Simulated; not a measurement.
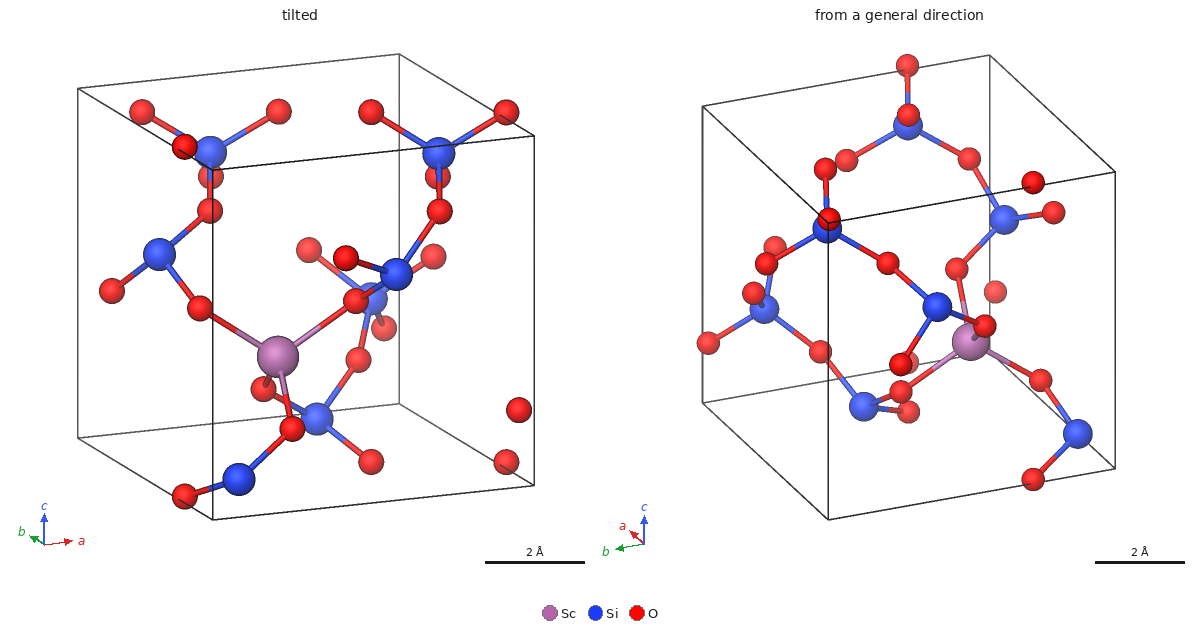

Structure drawing (ball-and-stick), viewed slightly off an axis and from a general direction. The edges of the supercell are marked. The host is SiO₂, in a cell of 24 sites, and the cell is neutral.

Q: Where does the cell differ from the host, and how?

A: Scandium on a silicon site (a substitutional impurity). It is bonded to four O in a tetrahedral arrangement at about 2.0 Å.

Level of theory and settings: DFT PBE, scalar-relativistic, plane waves, PAW, a 420 eV plane-wave basis, a 2×2×2 grid in reciprocal space, Gaussian smearing of 0.02 eV, collinear spins.

Q: Does the cell have a net magnetic moment?

A: Yes, a net moment of 1.0 μB per cell in this solution.

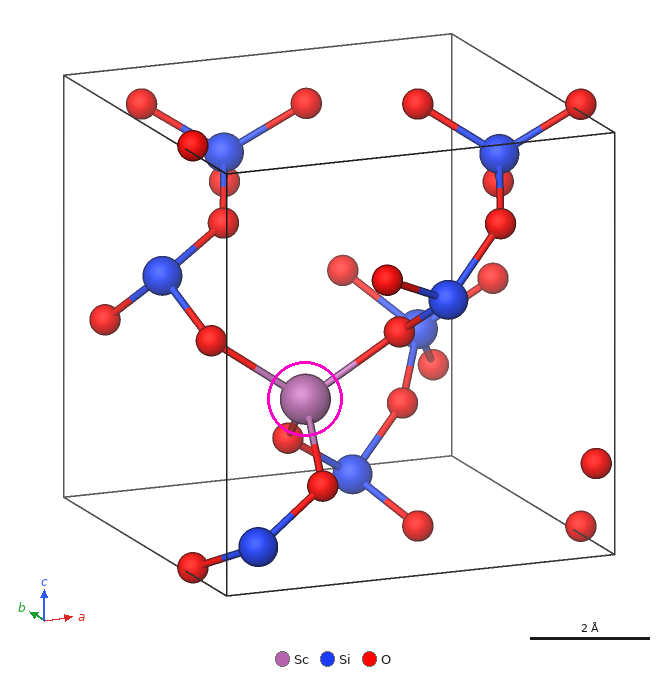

The same cell with a ring at the defect's site.

The atoms were relaxed in the host's cell with DFT PBE, scalar-relativistic, plane waves, PAW.

The PBE relaxation behind this (24 atoms in its input) took 17 s of wall time on 8 threads of Arm Neoverse V1, with a peak memory of 0.59 GiB. The machine was shared, and the program was a development build.
